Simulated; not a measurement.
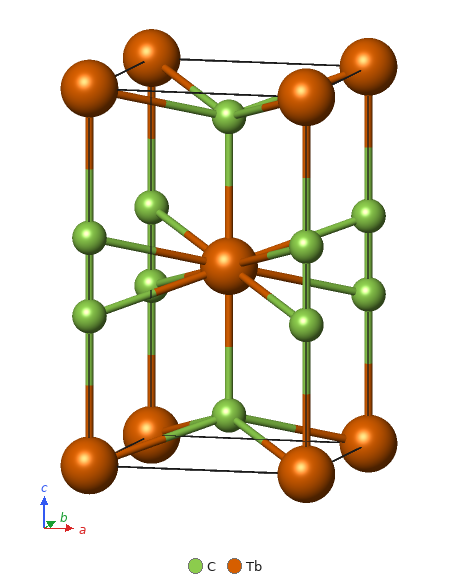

Structure drawing (ball-and-stick), viewed slightly off an axis. The parallelepiped is the conventional unit cell.

Lattice parameters: a = 3.678 Å, b = 3.678 Å, c = 6.206 Å, α = 90.00°, β = 90.00°, γ = 90.00°.

Treated as bonds: C–C up to 1.76 Å, C–Tb up to 3.10 Å (cut-off distances).

**Which compound is drawn?**

TbC$_{2}$. The cell holds 2 Tb, 4 C, counting shared atoms by their share.

**Give the crystal system and centring.**

Body-centred tetragonal.

**Name the space group.**

I4/mmm (No. 139), with C on 4e and Tb on 2a.

**What is Tb bonded to?**

Each Tb has ten C at about 2.5 to 2.7 Å.

**What kind of network do the bonds form?**

The bonds build a three-dimensional framework.

Provenance: a structure as deposited in the Crystallography Open Database. Earlier steps of the study may have refined or changed the cell and positions. A calculation with the program used it as input.

Run time: the run behind this (6 atoms in its input) needed 15 s of wall time on 2 threads (processor not recorded). The program was a development build.
